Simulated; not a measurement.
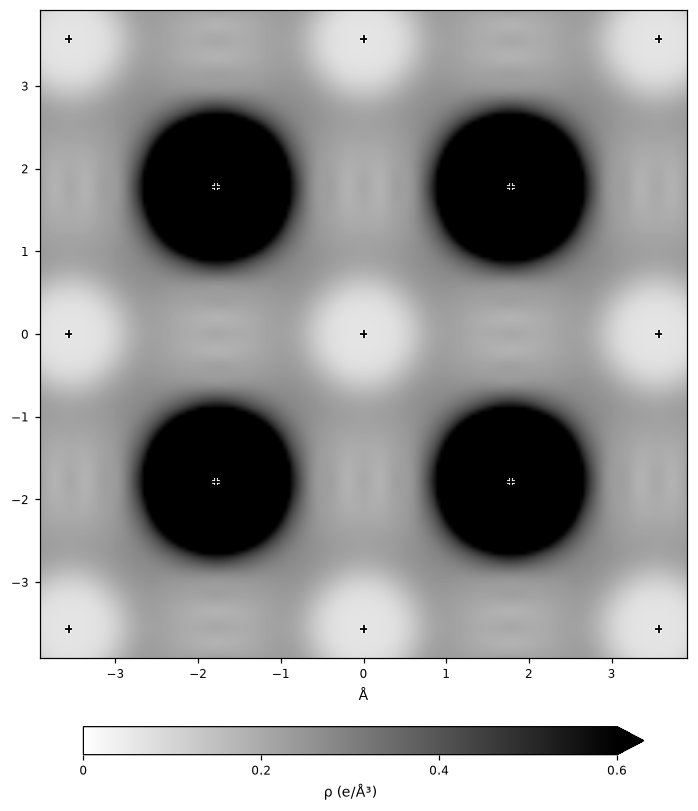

The valence charge density (pseudo) on a plane through atoms (crosses mark nuclei in the plane).

Method: DFT PBE, scalar-relativistic, plane waves, PAW.

Candidates:
A. AlNi₃, a = 3.57 Å, b = 3.57 Å, c = 3.57 Å, α = 90.00°, β = 90.00°, γ = 90.00°. Space group Pm-3m; a cell that goes back to a database of computed crystals (as listed there, or changed since), not necessarily the ambient phase; spin-polarised.
B. InP, a = 3.92 Å, b = 3.92 Å, c = 5.54 Å, α = 90.00°, β = 90.00°, γ = 90.00°. Space group I4mm; changed on purpose from its base cell (atom 1 (In) moved by (-0.100, +0.000) A along y and z).
C. AlN, a = 3.13 Å, b = 3.13 Å, c = 5.02 Å, α = 90.00°, β = 90.00°, γ = 120.00°. Space group P6₃mc.

**Which candidate gave the map?**

Candidate A: AlNi₃ on the (100) plane of the conventional cell, which holds Al and Ni. Al–Ni (2.52 Å): the density is about 0.29 e/Å³ at the midpoint.

Time and hardware: 3 timed runs behind this (PBE single point; inputs of 2 to 4 atoms) needed 3.8 to 67 s of wall time each, on 2 to 4 threads of Arm Neoverse N1 or Intel Xeon at 2.5 GHz (Skylake/Cascade Lake). The hosts were shared with other jobs. The program was a development build.
